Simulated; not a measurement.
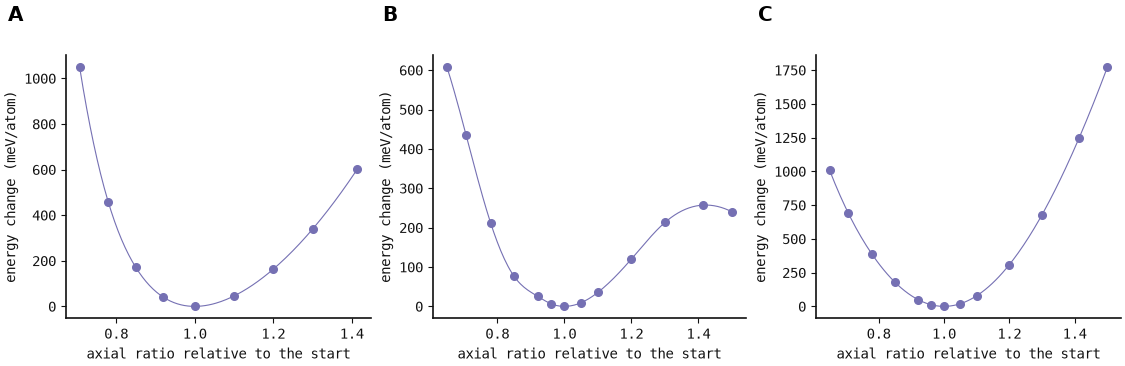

Each panel shows the energy change against relative axial ratio for one of these solids: BN, F-43m (No. 216), 6.0 Å³/atom, path tetragonal; BaTiO₃, Pm-3m (No. 221), 12.7 Å³/atom, path tetragonal; Ta, Im-3m (No. 229), 18.0 Å³/atom, path tetragonal.

Method: deformation of a crystal at fixed volume, lengths along the axis scaled against those across it, fractional coordinates fixed, by plane-wave density functional theory with PAW datasets, free energies less that of the undisturbed cell, pressure positive in compression; scalar-relativistic. Level: r2SCAN, no spin polarisation.

Question: Match the panels to the solids.

Answer: A is BaTiO₃ (energy change from 0 meV/atom to 1048 meV/atom); B is Ta (energy change from 0 meV/atom to 607 meV/atom); C is BN (energy change from 0 meV/atom to 1771 meV/atom).

For BN, limits of the calculation: reference crystal is not relaxed.

For Ta, limits of the calculation: reference crystal is not relaxed.

Time and hardware: 35 of the runs behind this (r2SCAN single point) took 8.4 to 28 s of wall time each (median 20 s), on one thread of AMD EPYC (Zen 3) or Arm Neoverse V1. The hosts were shared, and the program was a development build.
